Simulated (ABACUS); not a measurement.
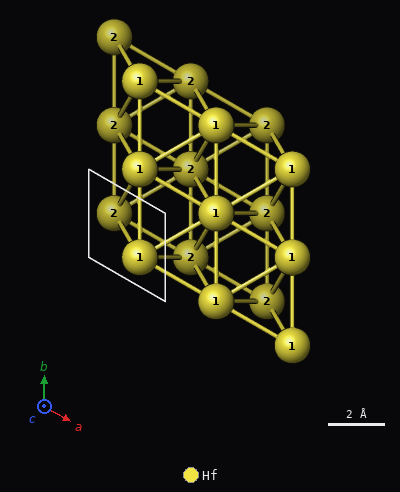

*The input geometry (ball-and-stick view of the cell of the calculation, repeated 3 × 3 × 1, along the c axis; atoms are numbered from 1 in the order of the input).*

Near neighbours in the crystal (not all of them lie inside the picture): Hf has 12 Hf at 3.13 to 3.20 Å.

# Electronic-structure run, with input and output: Hf

System: Hf (P6₃/mmc, 2 atoms in the cell).
Method: Kohn-Sham DFT of a periodic cell, PBEsol, SPMS ONCV 1.0 PBE, no spin polarisation (ABACUS 3.10.1).

The structure derives from an entry of the Crystallography Open Database. It belongs to a series of runs on one base structure; here: bands on the converged density.

## Input file
```
INPUT_PARAMETERS
suffix              Hf
calculation         nscf
basis_type          pw
pseudo_dir          ./
symmetry            -1
dft_functional      pbesol
ecutwfc             60.0
pseudo_rcut         10
nspin               1
nbands              22
ks_solver           dav
smearing_method     fd
smearing_sigma      0.00367493
scf_thr             1e-08
scf_nmax            100
mixing_type         broyden
mixing_beta         0.7
init_chg            file
pw_diag_thr         1e-07
out_band            1
kpar                4
```

## File STRU
```
ATOMIC_SPECIES
Hf 178.4900 72_Hf_12_2.3_3.0_pbe_n_v1.0.upf

LATTICE_CONSTANT
1.8897261246

LATTICE_VECTORS
3.1967000000 0.0000000000 0.0000000000
-1.5983500000 2.7684234083 0.0000000000
0.0000000000 0.0000000000 5.0578000000

ATOMIC_POSITIONS
Direct

Hf
0.0
2
0.6666666667 0.3333333333 0.7500000000 1 1 1
0.3333333333 0.6666666667 0.2500000000 1 1 1
```

## File KPT
```
K_POINTS
12
Line
0.00000000 0.00000000 0.00000000 10 // G
0.50000000 0.00000000 0.00000000 10 // M
0.33333333 0.33333333 0.00000000 10 // K
0.00000000 0.00000000 0.00000000 10 // G
0.00000000 0.00000000 0.50000000 10 // A
0.50000000 0.00000000 0.50000000 10 // L
0.33333333 0.33333333 0.50000000 10 // H
0.00000000 0.00000000 0.50000000 1 // A
0.50000000 0.00000000 0.50000000 10 // L
0.50000000 0.00000000 0.00000000 1 // M
0.33333333 0.33333333 0.00000000 10 // K
0.33333333 0.33333333 0.50000000 1 // H
```

Run as:
```bash
OMP_NUM_THREADS=1 mpirun -np 4 abacus > log
```

## Output
```
ABACUS v3.10.1

               Atomic-orbital Based Ab-initio Computation at UStc

 ------------------------------------------------------------------------------------

 READING GENERAL INFORMATION
                           global_out_dir = OUT.Hf/
                           global_in_card = INPUT
                               pseudo_dir = ./
                              orbital_dir =
                                    DSIZE = 4
                                    GSIZE = 1

 READING UNITCELL INFORMATION
                                    ntype = 1
                  lattice constant (Bohr) = 1.88973
              lattice constant (Angstrom) = 1

 READING ATOM TYPE 1
                               atom label = Hf
                      L=0, number of zeta = 1
                      L=1, number of zeta = 1
                      L=2, number of zeta = 1
             number of atom for this type = 2

                        TOTAL ATOM NUMBER = 2
DIRECT COORDINATES
    atom                   x                   y                   z     mag                  vx                  vy                  vz
taud_Hf1            0.6666666667        0.3333333333        0.7500000000  0.0000        0.0000000000        0.0000000000        0.0000000000
taud_Hf2            0.3333333333        0.6666666667        0.2500000000  0.0000        0.0000000000        0.0000000000        0.0000000000

                          Volume (Bohr^3) = 302.06
                             Volume (A^3) = 44.7606

 Lattice vectors: (Cartesian coordinate: in unit of a_0)
              +3.1967                  +0                  +0
             -1.59835            +2.76842                  +0
                   +0                  +0             +5.0578
 Reciprocal vectors: (Cartesian coordinate: in unit of 2 pi/a_0)
            +0.312823           +0.180608                  -0
                   -0           +0.361216                  -0
                   +0                  -0           +0.197714
 The esolver type has been set to : ksdft_pw

                PAO radial cut off (Bohr) = 10

 Read in pseudopotential file is 72_Hf_12_2.3_3.0_pbe_n_v1.0.upf
                     pseudopotential type = NC
          exchange-correlation functional = PBE
                 nonlocal core correction = 1
                        valence electrons = 12
                                     lmax = 3
                           number of zeta = 4
                     number of projectors = 8
                           L of projector = 0
                           L of projector = 0
                           L of projector = 1
                           L of projector = 1
                           L of projector = 2
                           L of projector = 2
                           L of projector = 3
                           L of projector = 3
 XC functional updated to : pbesol
          exchange-correlation functional = PBESOL
     initial pseudo atomic orbital number = 20

 SETUP THE ELECTRONS NUMBER
            electron number of element Hf = 12
      total electron number of element Hf = 24
            AUTOSET number of electrons:  = 24
                           occupied bands = 12
                                   NBANDS = 22
                                   NLOCAL = 18

%%%%%%%%%%%%%%%%%%%%%%%%%%%%%%%%%%%%%%%%%%%%%%%%%%%%%%%%%%%%%%%%%%%%%%%%%%%%%%%%%%%%%%%%%%%%%%%%%%%%%%%%%%
 Warning: the number of valence electrons in pseudopotential > 4 for Hf: [Xe] 4f14 5d2 6s2
 Pseudopotentials with additional electrons can yield (more) accurate outcomes, but may be less efficient.
 If you're confident that your chosen pseudopotential is appropriate, you can safely ignore this warning.
%%%%%%%%%%%%%%%%%%%%%%%%%%%%%%%%%%%%%%%%%%%%%%%%%%%%%%%%%%%%%%%%%%%%%%%%%%%%%%%%%%%%%%%%%%%%%%%%%%%%%%%%%%

 SETUP THE PLANE WAVE BASIS
 energy cutoff for charge/potential (unit:Ry) = 240
            fft grid for charge/potential = [ 30, 30, 48 ]
                        fft grid division = [ 1, 1, 1 ]
        big fft grid for charge/potential = [ 30, 30, 48 ]
                                     nbxx = 43200
                                     nrxx = 43200

 SETUP PLANE WAVES FOR CHARGE/POTENTIAL
                    number of plane waves = 18917
                         number of sticks = 595

 PARALLEL PW FOR CHARGE/POTENTIAL
     PROC   COLUMNS(POT)             PW
        1            595          18917
 --------------- sum -------------------
        1            595          18917
                            number of |g| = 959
                                  max |g| = 21.682
                                  min |g| = 0

----------- Double Check Mixing Parameters Begin ------------
mixing_type: broyden
mixing_beta: 0.7
mixing_gg0: 1
mixing_gg0_min: 0.1
mixing_ndim: 8
----------- Double Check Mixing Parameters End ------------

 SETUP K-POINTS
                                    nspin = 1
                                   nkstot = 93
K-POINTS DIRECT COORDINATES
 KPOINTS    DIRECT_X    DIRECT_Y    DIRECT_Z  WEIGHT
       1  0.00000000  0.00000000  0.00000000  1.0000
       2  0.05000000  0.00000000  0.00000000  1.0000
       3  0.10000000  0.00000000  0.00000000  1.0000
       4  0.15000000  0.00000000  0.00000000  1.0000
       5  0.20000000  0.00000000  0.00000000  1.0000
       6  0.25000000  0.00000000  0.00000000  1.0000
       7  0.30000000  0.00000000  0.00000000  1.0000
       8  0.35000000  0.00000000  0.00000000  1.0000
       9  0.40000000  0.00000000  0.00000000  1.0000
      10  0.45000000  0.00000000  0.00000000  1.0000
      11  0.50000000  0.00000000  0.00000000  1.0000
      12  0.48333333  0.03333333  0.00000000  1.0000
      13  0.46666667  0.06666667  0.00000000  1.0000
      14  0.45000000  0.10000000  0.00000000  1.0000
      15  0.43333333  0.13333333  0.00000000  1.0000
      16  0.41666666  0.16666666  0.00000000  1.0000
      17  0.40000000  0.20000000  0.00000000  1.0000
      18  0.38333333  0.23333333  0.00000000  1.0000
      19  0.36666666  0.26666666  0.00000000  1.0000
      20  0.35000000  0.30000000  0.00000000  1.0000
      21  0.33333333  0.33333333  0.00000000  1.0000
      22  0.30000000  0.30000000  0.00000000  1.0000
      23  0.26666666  0.26666666  0.00000000  1.0000
      24  0.23333333  0.23333333  0.00000000  1.0000
      25  0.20000000  0.20000000  0.00000000  1.0000
      26  0.16666666  0.16666666  0.00000000  1.0000
      27  0.13333333  0.13333333  0.00000000  1.0000
      28  0.10000000  0.10000000  0.00000000  1.0000
      29  0.06666667  0.06666667  0.00000000  1.0000
      30  0.03333333  0.03333333  0.00000000  1.0000
[... 63 further k points ...]

           k-point number in this process = 24
       minimum distributed K point number = 23

[... K-POINTS CARTESIAN COORDINATES: 24 rows ...]

[... K-POINTS DIRECT COORDINATES: 24 rows ...]

 SETUP PLANE WAVES FOR WAVE FUNCTIONS
     energy cutoff for wavefunc (unit:Ry) = 60
              fft grid for wave functions = [ 30, 30, 48 ]
                    number of plane waves = 3067
                         number of sticks = 187

 PARALLEL PW FOR WAVE FUNCTIONS
     PROC   COLUMNS(POT)             PW
        1            187           3067
 --------------- sum -------------------
        1            187           3067

 SETUP NONLOCAL PSEUDOPOTENTIALS IN PLANE WAVE BASIS
 Hf non-local projectors:
 projector 1 L=0
 projector 2 L=0
 projector 3 L=1
 projector 4 L=1
 projector 5 L=2
 projector 6 L=2
 projector 7 L=3
 projector 8 L=3
      TOTAL NUMBER OF NONLOCAL PROJECTORS = 64

 Init Non-Local PseudoPotential table :
 Init Non-Local-Pseudopotential done.

                                     npwx = 2383

 Make real space PAO into reciprocal space.
       max mesh points in Pseudopotential = 1001
     dq(describe PAO in reciprocal space) = 0.01
                                    max q = 934

 number of pseudo atomic orbitals for Hf is 4
WARNING: norm of atomic wavefunction # 3 of atomic type Hf is 0.999757, renormalized
WARNING: norm of atomic wavefunction # 4 of atomic type Hf is 0.999781, renormalized

 -------------------------------------------
 NONSELF-CONSISTENT
 -------------------------------------------
                                 init_chg = file
 try to read charge from file
 Read in the charge density: OUT.Hf//Hf-CHARGE-DENSITY.restart

 PW ALGORITHM --------------- ION=   1  ELEC=   1--------------------------------
 k(1/93) Iter steps (avg)=10 threshold=1e-07
 k(2/93) Iter steps (avg)=10 threshold=1e-07
 k(3/93) Iter steps (avg)=10 threshold=1e-07
 k(4/93) Iter steps (avg)=12 threshold=1e-07
 k(5/93) Iter steps (avg)=17 threshold=1e-07
 k(6/93) Iter steps (avg)=13 threshold=1e-07
 k(7/93) Iter steps (avg)=11 threshold=1e-07
 k(8/93) Iter steps (avg)=10 threshold=1e-07
 k(9/93) Iter steps (avg)=14 threshold=1e-07
 k(10/93) Iter steps (avg)=9 threshold=1e-07
 k(11/93) Iter steps (avg)=9 threshold=1e-07
 k(12/93) Iter steps (avg)=8 threshold=1e-07
 k(13/93) Iter steps (avg)=8 threshold=1e-07
 k(14/93) Iter steps (avg)=8 threshold=1e-07
 k(15/93) Iter steps (avg)=8 threshold=1e-07
 k(16/93) Iter steps (avg)=8 threshold=1e-07
 k(17/93) Iter steps (avg)=8 threshold=1e-07
 k(18/93) Iter steps (avg)=8 threshold=1e-07
 k(19/93) Iter steps (avg)=8 threshold=1e-07
 k(20/93) Iter steps (avg)=9 threshold=1e-07
 k(21/93) Iter steps (avg)=10 threshold=1e-07
 k(22/93) Iter steps (avg)=8 threshold=1e-07
 k(23/93) Iter steps (avg)=8 threshold=1e-07
 k(24/93) Iter steps (avg)=9 threshold=1e-07
[... levels at 24 k points of this process ...]

 Density error is 0.00000000000
                          Error Threshold = 1.00000000000e-07
----------------------------------------------------------
     Energy           Rydberg                 eV
----------------------------------------------------------
 E_KohnSham     -225.4481224303      -3067.3790684538
 E_KS(sigma->0) -225.4474121284      -3067.3694043007
 E_Harris       -225.4481224303      -3067.3790684538
 E_band         -20.9750057512       -285.3795937994
 E_one_elec     -44.5855523683       -606.6175606861
 E_Hartree      30.2054012244        410.9655670285
 E_xc           -54.8971842308       -746.9145096952
 E_Ewald        -156.1693664518      -2124.7932367948
 E_entropy(-TS) -0.0014206038        -0.0193283062
 E_descf        0.0000000000         0.0000000000
 E_exx          0.0000000000         0.0000000000
 E_Fermi        1.0592804216         14.4122495137
----------------------------------------------------------

 charge density convergence is achieved
 final etot is -3067.3790685 eV
 EFERMI = 14.412249514 eV

 STATE ENERGY(eV) AND OCCUPATIONS    NSPIN == 1
 1/24 kpoint (Cartesian) = 0.0000 0.0000 0.0000 (2333 pws)
       1       -47.4148      0.0215054
       2       -47.3425      0.0215054
       3       -16.5950      0.0215054
       4       -15.8459      0.0215054
       5       -15.8459      0.0215054
       6       -15.7157      0.0215054
       7       -15.7157      0.0215054
       8       -15.7099      0.0215054
       9        6.92157      0.0215054
      10        10.5871      0.0215054
      11        14.9881    2.14349e-07
      12        15.4725    1.32971e-11
      13        15.4725    1.32971e-11
      14        15.7520    4.96469e-14
      15        16.2944    9.63746e-19
      16        16.2944    9.63746e-19
      17        16.9327    2.75661e-24
      18        16.9327    2.75659e-24
      19        19.6513    6.70744e-48
      20        19.6513    6.70744e-48
      21        23.1617    2.16721e-78
      22        25.3988        0.00000

 2/24 kpoint (Cartesian) = 0.015641 0.0090304 0.0000 (2369 pws)
       1       -47.4135      0.0215054
       2       -47.3420      0.0215054
       3       -16.5883      0.0215054
       4       -15.8602      0.0215054
       5       -15.8507      0.0215054
       6       -15.7307      0.0215054
       7       -15.7175      0.0215054
       8       -15.7130      0.0215054
       9        6.99796      0.0215054
      10        10.6634      0.0215054
      11        14.8834    1.73758e-06
      12        15.2289    1.73566e-09
      13        15.5444    3.15307e-12
      14        15.9490    9.65831e-16
      15        16.2099    5.22365e-18
      16        16.3628    2.45642e-19
      17        16.8244    2.40500e-23
      18        16.8574    1.24284e-23
      19        19.7130    1.95151e-48
      20        19.8599    1.03574e-49
      21        23.1913    1.19863e-78
      22        25.5953        0.00000

 3/24 kpoint (Cartesian) = 0.031282 0.018061 0.0000 (2371 pws)
       1       -47.4098      0.0215054
       2       -47.3406      0.0215054
       3       -16.5687      0.0215054
       4       -15.9015      0.0215054
       5       -15.8645      0.0215054
       6       -15.7741      0.0215054
       7       -15.7232      0.0215054
       8       -15.7221      0.0215054
       9        7.22313      0.0215054
      10        10.8842      0.0215054
      11        14.5946    0.000546355
      12        14.8376    4.34167e-06
      13        15.7589    4.32562e-14
      14        15.9578    8.08771e-16
      15        16.2536    2.17953e-18
      16        16.5659    4.22817e-21
      17        16.5792    3.23804e-21
      18        16.6581    6.68455e-22
      19        19.8715    8.20354e-50
      20        20.3879    2.68547e-54
      21        23.2392    4.60227e-79
      22        26.1518        0.00000

 4/24 kpoint (Cartesian) = 0.046923 0.027091 0.0000 (2377 pws)
       1       -47.4039      0.0215054
       2       -47.3385      0.0215054
       3       -16.5371      0.0215054
       4       -15.9660      0.0215054
       5       -15.8855      0.0215054
       6       -15.8403      0.0215054
       7       -15.7374      0.0215054
       8       -15.7324      0.0215054
       9        7.58500      0.0215054
      10        11.2220      0.0215054
      11        14.1852      0.0212784
      12        14.4174      0.0102026
      13        15.6414    4.52961e-13
      14        16.1114    3.74658e-17
      15        16.3011    8.43803e-19
      16        16.3890    1.45571e-19
      17        16.5781    3.31016e-21
      18        16.8977    5.54633e-24
      19        20.0732    1.45329e-51
      20        21.0857    2.33282e-60
      21        23.2214    6.56543e-79
      22        26.9587        0.00000

 5/24 kpoint (Cartesian) = 0.062565 0.036122 0.0000 (2361 pws)
       1       -47.3962      0.0215054
       2       -47.3360      0.0215054
       3       -16.4951      0.0215054
       4       -16.0472      0.0215054
       5       -15.9217      0.0215054
       6       -15.9111      0.0215054
       7       -15.7588      0.0215054
       8       -15.7446      0.0215054
       9        8.06326      0.0215054
      10        11.6158      0.0215054
      11        13.7269      0.0215054
      12        14.0329      0.0214945
      13        15.3192    2.85258e-10
      14        16.0325    1.81526e-16
      15        16.0973    4.97172e-17
      16        16.5945    2.38695e-21
      17        16.9667    1.39683e-24
      18        17.3473    6.89983e-28
      19        20.2734    2.64727e-53
      20        21.8583    4.53728e-67
      21        23.0838    1.02833e-77
      22        27.5316        0.00000

 6/24 kpoint (Cartesian) = 0.078206 0.045152 0.0000 (2369 pws)
       1       -47.3874      0.0215054
       2       -47.3335      0.0215054
       3       -16.4448      0.0215054
       4       -16.1373      0.0215054
       5       -16.0093      0.0215054
       6       -15.9388      0.0215054
       7       -15.7861      0.0215054
       8       -15.7586      0.0215054
       9        8.62861      0.0215054
      10        11.9443      0.0215054
      11        13.2758      0.0215054
      12        13.7641      0.0215053
      13        15.0895    2.81586e-08
      14        15.7885    2.39247e-14
      15        15.8156    1.39132e-14
      16        17.1962    1.41613e-26
      17        17.4325    1.25515e-28
      18        17.8972    1.15408e-32
      19        20.4465    8.31114e-55
      20        22.6466    6.45424e-74
      21        22.8368    1.43758e-75
      22        26.8510        0.00000

[... levels at 18 further k points ...]

 --------------------------------------------
 !FINAL_ETOT_IS -3067.379068453824 eV
 --------------------------------------------

 Output bands in file: OUT.Hf/BANDS_1.dat
```

## Key numbers

```csv
quantity,value
outcome,converged
space group (tolerance 0.01 Å),P6₃/mmc (194)
electrons treated,24
Fermi energy of the self-consistent step,14.365 eV
hardware,"4 threads of Intel Xeon (Granite Rapids), 16 GiB of memory available, shared host"
wall time,3.7 s (CPU time 14 s)
peak memory,0.36 GiB
```

Spin–orbit coupling is left out, which matters for Hf.
